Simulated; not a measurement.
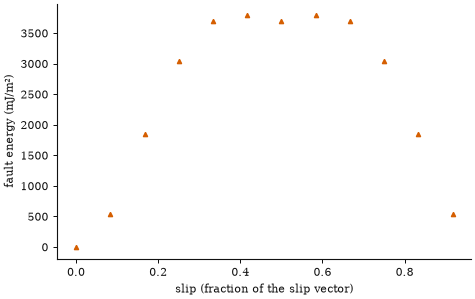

Plotted: fault energy against slip.

Method: rigid slide of a crystal across a plane by tilting cell vector c, one fault a cell, unrelaxed, by plane-wave density functional theory with PAW datasets, free energies less that of the undisturbed cell; scalar-relativistic. Level: PBEsol, no spin polarisation.

**For which of these solids was it computed?**
A. TiO₂, I4_1/amd (No. 141), 11.3 Å³/atom
B. Ca, I4/mmm (No. 139), 40.3 Å³/atom
C. Zn₂SeS, R3m (No. 160), 20.7 Å³/atom

A, TiO₂: fault energy from 0.0 mJ/m² to 3791.8 mJ/m². The others give: Zn₂SeS, fault energy from 0.0 mJ/m² to 6450.9 mJ/m²; Ca, fault energy from 0.0 mJ/m² to 144.1 mJ/m².

For TiO₂, limits of the calculation: odd k mesh can miss points on the zone edge.

For Zn₂SeS, limits of the calculation: atoms far too close at some points of the scan; gap closes along the scan on a mesh chosen for the insulator; odd k mesh can miss points on the zone edge.

Time and hardware: 18 of the runs behind this (PBEsol single point; inputs of 4 to 12 atoms) took 6.5 to 73 s of wall time each (median 36 s), on 2 threads of various AMD EPYC and Intel Xeon processors. The hosts were shared, and the program was a development build.
